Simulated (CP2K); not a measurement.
**InBi: 6 runs along one coordinate**

System: InBi (4 atoms in the cell).
Method: Kohn-Sham DFT of a periodic cell, PBEsol, GTH-PBE with UZH-TZVP basis, no spin polarisation (CP2K 2026.2).

The 6 runs differ only in the geometry, by an even scaling of the cell at fixed fractional positions. The structure derives from an entry of the Crystallography Open Database.

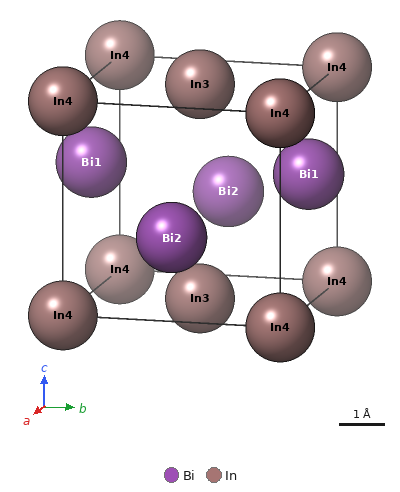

Figure 1. The structure of run 4 (spheres-only view of the cell of the calculation, seen slightly off an axis; atoms are numbered from 1 in the order of the input). An atom can appear more than once, as a periodic image.

## Input of run 4
```
&GLOBAL
  PROJECT inbi_eos
  RUN_TYPE ENERGY_FORCE
  PRINT_LEVEL LOW
&END GLOBAL
&FORCE_EVAL
  METHOD QS
  STRESS_TENSOR ANALYTICAL
  &DFT
    BASIS_SET_FILE_NAME BASIS_MOLOPT_UZH
    POTENTIAL_FILE_NAME POTENTIAL_UZH
    WFN_RESTART_FILE_NAME previous-RESTART.kp
    &MGRID
      CUTOFF 450
      REL_CUTOFF 60
      NGRIDS 4
    &END MGRID
    &QS
      METHOD GPW
      EPS_DEFAULT 1.0E-10
    &END QS
    &KPOINTS
      SCHEME MONKHORST-PACK 6 6 6
      GAMMA_CENTERED T
      SYMMETRY T
      SYMMETRY_BACKEND SPGLIB
    &END KPOINTS
    &SCF
      SCF_GUESS RESTART
      EPS_SCF 1.0E-6
      MAX_SCF 100
      ADDED_MOS 14
      CHOLESKY OFF
      EPS_EIGVAL 1.0E-7
      &DIAGONALIZATION ON
        ALGORITHM STANDARD
      &END DIAGONALIZATION
      &MIXING ON
        METHOD BROYDEN_MIXING
        ALPHA 0.4
        BETA 1.5
        NBUFFER 8
      &END MIXING
      &SMEAR ON
        METHOD FERMI_DIRAC
        ELECTRONIC_TEMPERATURE [K] 580.226
      &END SMEAR
    &END SCF
    &XC
      &XC_FUNCTIONAL
        &GGA_X_PBE_SOL
        &END GGA_X_PBE_SOL
        &GGA_C_PBE_SOL
        &END GGA_C_PBE_SOL
      &END XC_FUNCTIONAL
    &END XC
    &PRINT
      &KPOINTS ON
      &END KPOINTS
      &MULLIKEN ON
      &END MULLIKEN
      &MO ON
        ENERGIES T
        OCCUPATION_NUMBERS T
        &EACH
          QS_SCF 0
        &END EACH
        ADD_LAST NUMERIC
      &END MO
    &END PRINT
  &END DFT
  &SUBSYS
    &CELL
      A 4.9917413544 0.0000000000 0.0000000000
      B 0.0000000000 4.9917413544 0.0000000000
      C 0.0000000000 0.0000000000 4.8716512652
      PERIODIC XYZ
    &END CELL
    &COORD
      SCALED
      Bi  0.5000000000 0.0000000000 0.6082000000
      Bi  0.0000000000 0.5000000000 0.3918000000
      In  0.5000000000 0.5000000000 0.0000000000
      In  0.0000000000 0.0000000000 0.0000000000
    &END COORD
    &KIND Bi
      BASIS_SET TZVP-MOLOPT-PBE-GTH-q5
      POTENTIAL GTH-PBE-q5
    &END KIND
    &KIND In
      BASIS_SET TZVP-MOLOPT-PBE-GTH-q13
      POTENTIAL GTH-PBE-q13
    &END KIND
    &PRINT
      &ATOMIC_COORDINATES ON
      &END ATOMIC_COORDINATES
      &CELL ON
      &END CELL
      &SYMMETRY ON
      &END SYMMETRY
    &END PRINT
  &END SUBSYS
  &PRINT
    &FORCES ON
    &END FORCES
    &STRESS_TENSOR ON
    &END STRESS_TENSOR
  &END PRINT
&END FORCE_EVAL
```

Command:
```bash
OMP_NUM_THREADS=1 mpirun -n 3 cp2k.psmp -i inbi_eos.inp -o inbi_eos.out
```

Lattice vectors (Å) and fractional positions of run 4:
```
   4.991741    0.000000    0.000000
   0.000000    4.991741    0.000000
   0.000000    0.000000    4.871651
Bi  0.500000  0.000000  0.608200
Bi  0.000000  0.500000  0.391800
In  0.500000  0.500000  0.000000
In  0.000000  0.000000  0.000000
```

Run 2 differs from it as follows:
```diff
-      A 4.9917413544 0.0000000000 0.0000000000
-      B 0.0000000000 4.9917413544 0.0000000000
-      C 0.0000000000 0.0000000000 4.8716512652
+      A 4.8918796222 0.0000000000 0.0000000000
+      B 0.0000000000 4.8918796222 0.0000000000
+      C 0.0000000000 0.0000000000 4.7741919820
```

## Results, with one run withheld

| run | volume per atom (Å³) | free energy per atom, from the lowest run given (meV) | pressure (GPa) |
| --- | --- | --- | --- |
| 1 | 27.967 | 25.62 | 4.26 |
| 2 | 28.562 | ? | ? |
| 3 | 29.157 | 4.12 | 1.63 |
| 4 | 30.347 | 0.00 | −0.44 |
| 5 | 30.942 | 3.40 | −1.32 |
| 6 | 31.537 | 9.75 | −2.09 |

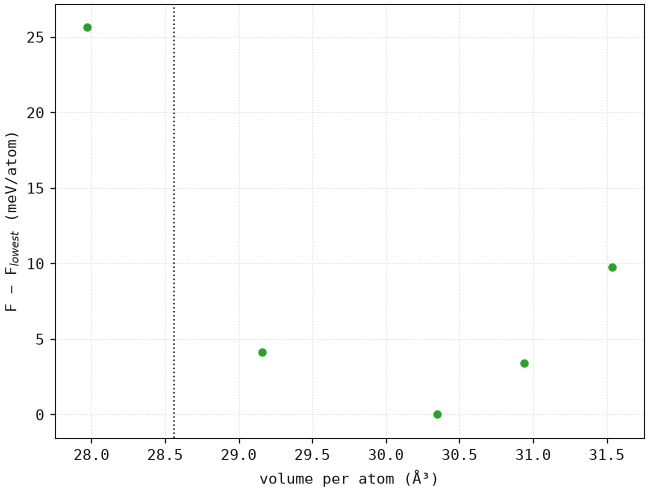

Figure 2. Free energy per atom of the runs given; the dotted line marks run 2.

What should run 2 give?

A cubic polynomial in V^(−2/3) (the Birch–Murnaghan form), fitted to the 5 runs given, misses them by at most 0.04 meV per atom. With x = V^(−2/3) − 0.10370 Å⁻², it reads F = −0.29893 + 533.24 x + 9.786e+05 x² + 4.1278e+06 x³ (meV per atom). At run 2 it gives 12.43 meV per atom, and the run itself gives 12.44. The slope of the fit gives a pressure −dF/dV of 2.87 GPa there, and the run prints 2.87 GPa. The fit has its minimum at 30.064 Å³ per atom, where V d²F/dV² gives 49.4 GPa. Cell shape and fractional positions are held, so this is the stiffness under even scaling; the relaxed bulk modulus wasn't computed.

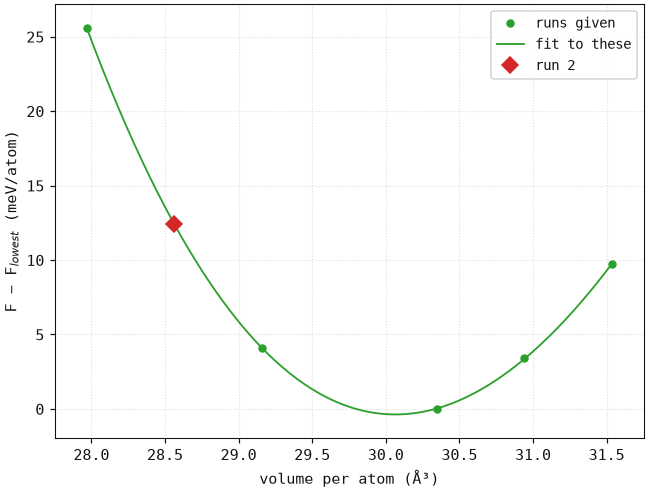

Figure 3. The fit and the withheld run.

## Some lines of the output (run 2)
```
[...]
 CELL| Volume [angstrom^3]:                                           114.248736
 CELL_REF| Volume [angstrom^3]:                                       114.248736
                        Smear method:                                FERMI_DIRAC
  Step     Update method      Time    Convergence         Total energy    Change
  Fermi energy:                                                 0.22226188869111
  Total energy:                                              -123.40991508404232
  Total energy (extrapolated to T->0):                       -123.40980781966137
 MO| E(Fermi):            0.222262 a.u.          6.048054 eV
 MO| Band gap:            0.158750 a.u.          4.319815 eV
 MO| Band gap:            0.192615 a.u.          5.241325 eV
```

Notes: Spin–orbit coupling is left out, which matters for Bi.

Timing: 6 timed runs behind this (PBEsol single point; inputs of 4 atoms) needed 24 to 28 s of wall time each (median 26 s), on 3 MPI ranks of Arm Neoverse V2. The hosts were shared with other jobs.
